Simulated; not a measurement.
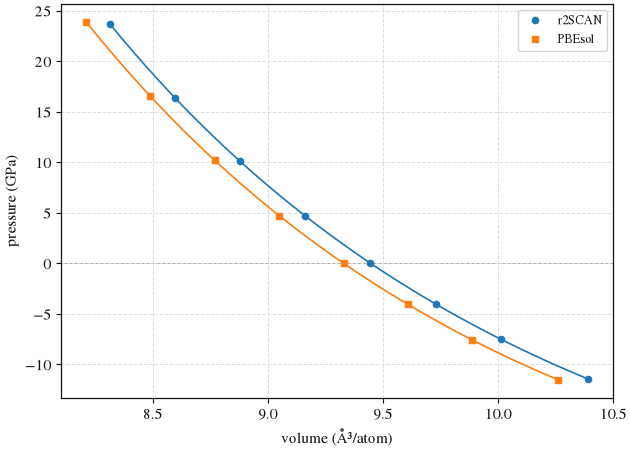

The figure shows the pressure against volume, with one curve for each functional, for Be₅Au (space group F-43m).

Method: third-order Birch-Murnaghan fit to density functional energies at scaled volumes of the given relaxed cell, shape and atoms relaxed at each volume (as far as symmetry leaves them free); energies count from the fitted minimum; plane waves with PAW datasets, Γ-centred k mesh. All runs: no spin polarisation.

- k mesh: 10×10×10
- occupations: Gaussian
- smearing width: 0.1 eV

Settings that differ: r2SCAN: wave cutoff 500 eV; PBEsol: wave cutoff 420 eV.

### Order the curves by fitted equilibrium volume, smallest first.

PBEsol 9.330, r2SCAN 9.447 Å³/atom.

### For r2SCAN: read off the course of the pressure.

It falls from 23.69 GPa at volume 8.313 Å³/atom to −11.43 GPa at 10.391 Å³/atom, and changes sign near 9.45 Å³/atom.

Run times: 16 of the runs behind this (inputs of 6 atoms) took 11 to 63 s of wall time each (median 26 s), on one thread of Arm Neoverse V1 or Arm Neoverse V2. The hosts were shared, so the times are rough. The program was a development build.
